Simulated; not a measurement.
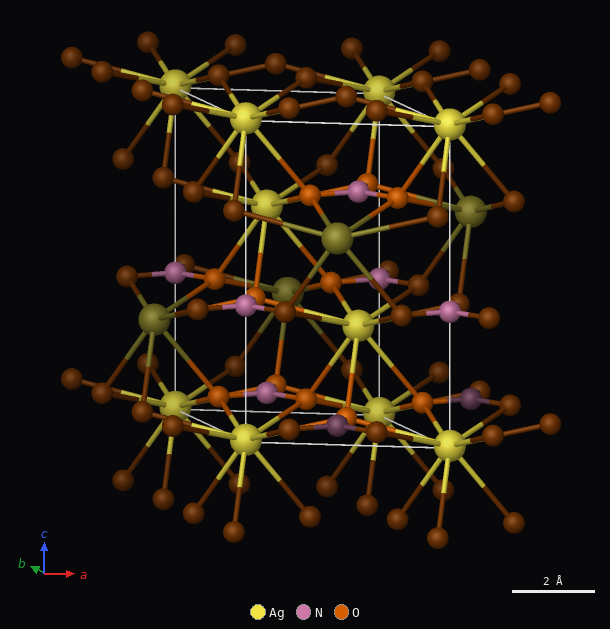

Drawn in the ball-and-stick manner and seen slightly off an axis. Thin lines show the conventional unit cell, with boundary atoms drawn in all their periodic places. Periodic images bonded to atoms of the box are shown as well, in fainter colours.

AgNO3, space group R3m (No. 160), a = 5.058 Å, b = 5.058 Å, c = 7.962 Å, α = 90.00°, β = 90.00°, γ = 120.00°. The initial geometry was a structure as deposited in the Crystallography Open Database. Earlier steps of the study, as a rule a relaxation of our own, may have changed the cell and positions, so they can lie some per cent off the listed ones. An electronic-structure calculation with the program was run on it.

This one geometry was computed with an electronic-structure code (DFT, plane waves, PAW) at three levels of theory: r2SCAN, PBE and HSE06.

Which level gives the highest pressure at this volume, and what does that say about its equilibrium volume?

Answer. Highest: PBE (6.7 GPa), which points to the largest equilibrium volume. Lowest, with the smallest volume: r2SCAN (1.3 GPa) and HSE06 (0.9 GPa). Levels within 0.5 GPa of each other can't be told apart.

How does the band gap change with the level of theory?

Answer. PBE: a gap of 1.55 eV, indirect; r2SCAN: a gap of 1.99 eV, indirect; HSE06: a gap of 3.39 eV, indirect.

Collect the results in a table.

Answer.
| level | cutoff (eV) | k-mesh of the run's cell | gap (eV) | pressure (GPa) |
| --- | --- | --- | --- | --- |
| r2SCAN | 500 | 6×6×6 | 1.99 | 1.3 |
| PBE | 420 | 6×6×6 | 1.55 | 6.7 |
| HSE06 | 420 | 4×4×4 | 3.39 | 0.9 |

Gaps are taken on the k-mesh or band path of each run.

Wall time of the runs with 5 atoms in the input: PBE single point, 2.2 s; r2SCAN single point, 4 s; HSE06 single point, 36 s. They ran on 4 threads of Arm Neoverse V1. Launch command: `dft run input.yaml --threads 4 --pin off --max-ram 4608MiB --backend cpu --events-out ev --progress --plain --runs-dir out`. This isn't a like-for-like benchmark. The hosts were shared with other jobs. The program was a development build.
